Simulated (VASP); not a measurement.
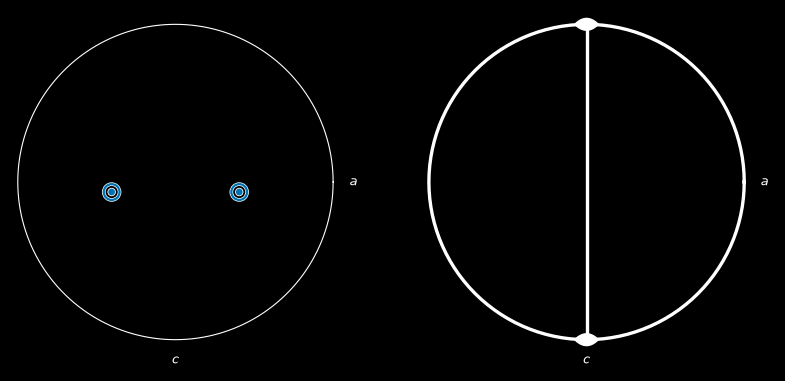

Stereographic projection: filled dots lie in the upper hemisphere, open rings in the lower; heavy lines are mirror planes (a heavy rim: a mirror in the plane of the page); lens, triangle, square and hexagon are 2-, 3-, 4- and 6-fold axes, a lens in an open square is −4, a triangle in an open hexagon −6; thin dashed diameters join the ends of axes that lie in the page; a small open circle marks inversion. The b axis points at the viewer. Left: one general form; right: the symmetry elements. Computed from the symmetry operations of a computed or model structure of composition Si2N2O.

Q: Identify the point group and its elements.

A: mm2 (C2v), order 4, orthorhombic system: one twofold axis, two mirror planes.

Q: Which physical properties does it allow?

A: It is not centrosymmetric; polar, so pyroelectricity and piezoelectricity are allowed; it is not chiral.

The PBE single point behind this (10 atoms in its input) took 4.1 min of wall time on one MPI rank of Intel Xeon Platinum 8488C (Sapphire Rapids). Command: `mpirun -np 1 vasp_std > vasp.out`. The host was shared with other jobs, which can slow a run.
